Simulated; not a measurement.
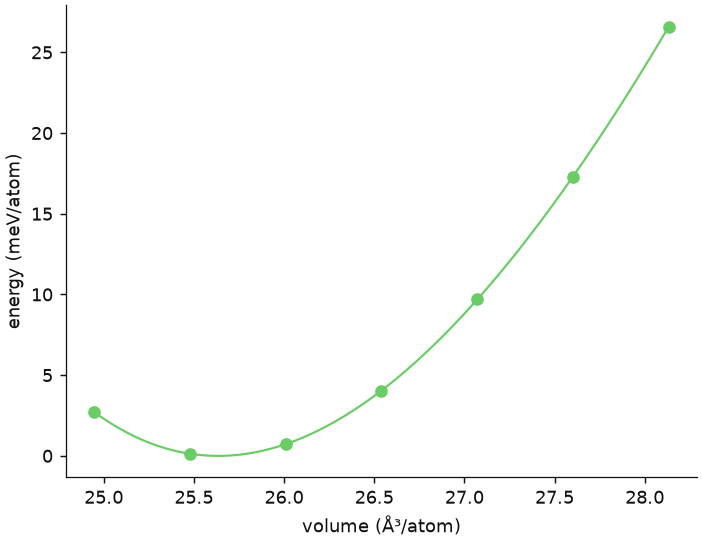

The picture above shows the energy against volume for In, space group P6_3/mmc (No. 194).

Starting cell:
```cif
data_structure
_symmetry_space_group_name_H-M 'P 1'
_symmetry_Int_Tables_number 1
_cell_length_a 3.3355
_cell_length_b 3.3355
_cell_length_c 5.5091
_cell_angle_alpha 90.000
_cell_angle_beta 90.000
_cell_angle_gamma 120.000
_cell_volume 53.08
loop_
_atom_site_label
_atom_site_type_symbol
_atom_site_fract_x
_atom_site_fract_y
_atom_site_fract_z
_atom_site_occupancy
In1 In 0.66667 0.33333 0.75000 1
In2 In 0.33333 0.66667 0.25000 1
```

Computed with an electronic-structure code: plane-wave DFT, no spin polarisation; energies at scaled volumes of the given cell, shape and fractions fixed, counted from the fit's minimum, third-order Birch-Murnaghan fit. Level: PBEsol.

k mesh 9×9×5; occupations Fermi–Dirac; smearing width 0.05 eV; potentials built-in PAW earlier set; wave cutoff 710 eV; density cutoff 2840 eV.

From this curve and the settings, what does the calculation give for the pressure at the same points?

The pressure falls from 1.29 GPa at volume 24.95 Å³/atom to −3.03 GPa at 28.13 Å³/atom, and changes sign near 25.65 Å³/atom.

```tsv
volume (Å³/atom)	pressure (GPa)
24.95	1.29
25.48	0.28
26.01	-0.61
26.54	-1.37
27.07	-2.02
27.60	-2.56
28.13	-3.03
```

Limits of the calculation: the atomic fractions, and in a volume scan the shape, are frozen while scaling, which makes layered, chain and framework solids too stiff.

The PBEsol equation of state behind this (2 atoms in its input) took 28 s (wall time) on 2 threads of Intel Xeon Platinum 8259CL (Skylake/Cascade Lake). The host was shared with other jobs. The program was a development build.
